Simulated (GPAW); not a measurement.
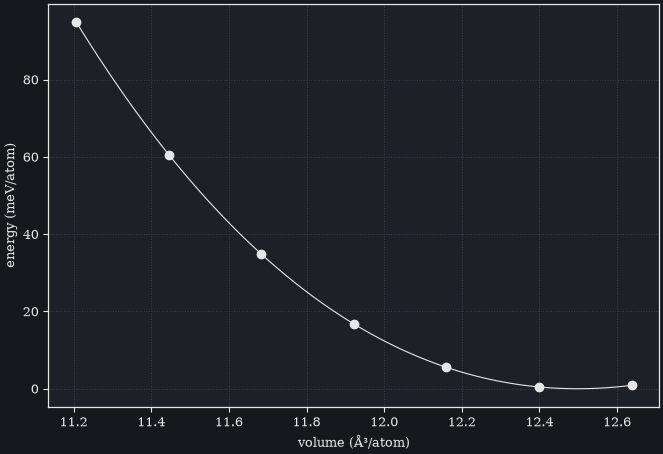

Plotted: energy against volume for SnO₂, space group P4_2/mnm (No. 136).

Starting cell:
```xyz
6
Lattice="4.7380 0.0000 0.0000 0.0000 4.7380 0.0000 0.0000 0.0000 3.1865" Properties=species:S:1:pos:R:3 pbc="T T T"
Sn    2.3690    2.3690    1.5933
Sn    0.0000    0.0000    0.0000
O     3.8240    0.9140    1.5933
O     3.2830    3.2830    0.0000
O     0.9140    3.8240    1.5933
O     1.4550    1.4550    0.0000
```

How it was computed, with GPAW 26.7.0: PAW DFT in plane waves, on a grid or in atomic orbitals, no spin polarisation; energies at scaled volumes of the given cell, shape and fractions fixed, counted from the fit's minimum, third-order Birch-Murnaghan fit. Level: PBE.

k mesh 6×6×8; occupations Fermi–Dirac; smearing width 0.05 eV; potentials GPAW PAW data sets (gpaw data 1.2.1); wave cutoff 800 eV; program settings basis pw.

This calculation gives: equilibrium volume 12.50 Å³/atom and bulk modulus 185 GPa.

Now Sn is replaced by Pb on all its sites, which gives PbO₂ in the same structure. What happens?

The equilibrium volume rises from 12.50 to 14.63 Å³/atom (+17 %) and the bulk modulus falls from 185 to 125 GPa (−32 %).

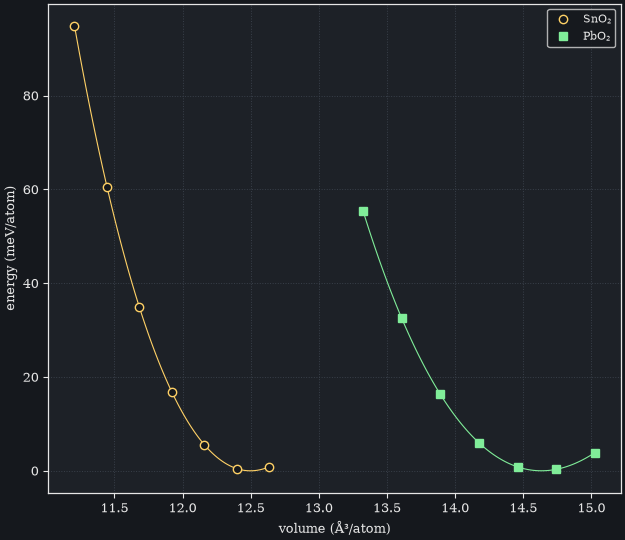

The two results together.

For SnO₂, limits of the calculation: the atomic fractions, and in a volume scan the shape, are frozen while scaling, which makes layered, chain and framework solids too stiff.

For PbO₂, limits of the calculation: spin-orbit coupling left out, heavy elements; the atomic fractions, and in a volume scan the shape, are frozen while scaling, which makes layered, chain and framework solids too stiff.

V0 and the bulk modulus come from third-order Birch–Murnaghan fits.

Cost: of two timed runs behind this (PBE equation of state; inputs of 6 atoms), the shorter took 21 min of wall time and the longer 31 min, on one thread of Arm Neoverse V1. The hosts were shared, so the times are rough.
